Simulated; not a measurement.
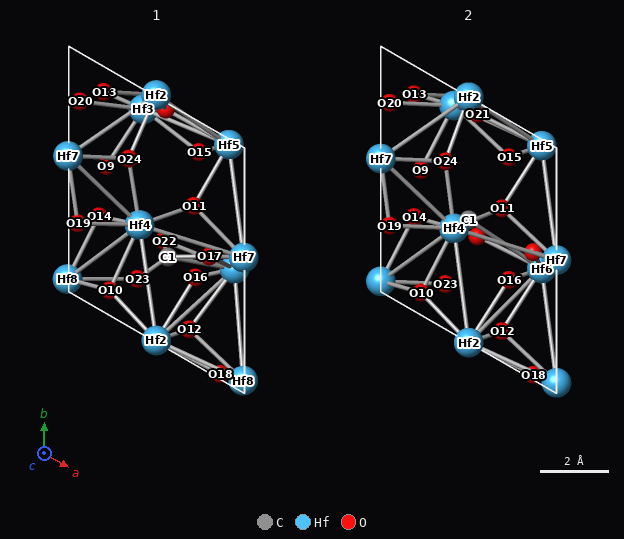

Two geometries of a defect cell of composition Hf7CO16, drawn at one scale. One is the start of a relaxation, the other its converged end. The picture is a ball-and-stick view of the cell of the calculation (origin shifted), seen along the c axis.

These are results of DFT PBEsol, scalar-relativistic, plane waves, PAW, not measurements. (plane-wave cutoff 420 eV; k-point mesh 2 × 2 × 2; occupations gaussian; smearing width 0.02 eV; mesh shifted by (0.5, 0.5, 0.5); no spin polarisation; atoms relaxed in a fixed cell; force threshold 0.03 eV/Å; at most 40 steps)

Which geometry has the lower energy?

Structure 1 is the relaxed one. After 11 accepted moves (12 points after the start) the energy has fallen by 10.585 eV per cell of the calculation. The largest force component goes from 1.9 to 0.022 eV/Å. The line search rejected the trial step at point 10 of the run, counted from 0. The largest move is that of C1, 1.26 Å along [1 −2 −1]. By element the largest moves are C 1.26 Å, O 0.37 Å, Hf 0.18 Å. The cell doesn't change. Near-neighbour distances that change, for instance: C1–O17 2.134 → 1.310 Å, C1–O22 2.049 → 1.280 Å, C1–O23 2.039 → 1.281 Å, C1–Hf6 3.305 → 2.570 Å. New near contacts form: C1–O17 (2.13 → 1.31 Å), C1–O22 (2.05 → 1.28 Å), C1–O23 (2.04 → 1.28 Å). Among the angles between lasting bonds that change: Hf6–O17–Hf7 146.1° → 132.4°, Hf4–O16–Hf6 101.5° → 112.8°, Hf4–O22–Hf6 109.0° → 99.1°.

Limits of the set-up: the periodic images lie only 6.7 Å apart, so the values are limited by the cell's size.

The PBEsol relaxation behind this (24 atoms in its input) took 1.8 min on 8 threads of Arm Neoverse V1, with a peak memory of 1.2 GiB. Launch command: `dft run input.yaml --threads 8 --pin off --max-ram 16384MiB --backend cpu --events-out ev --progress --plain --runs-dir out`. The host was shared with other jobs. The program was a development build.
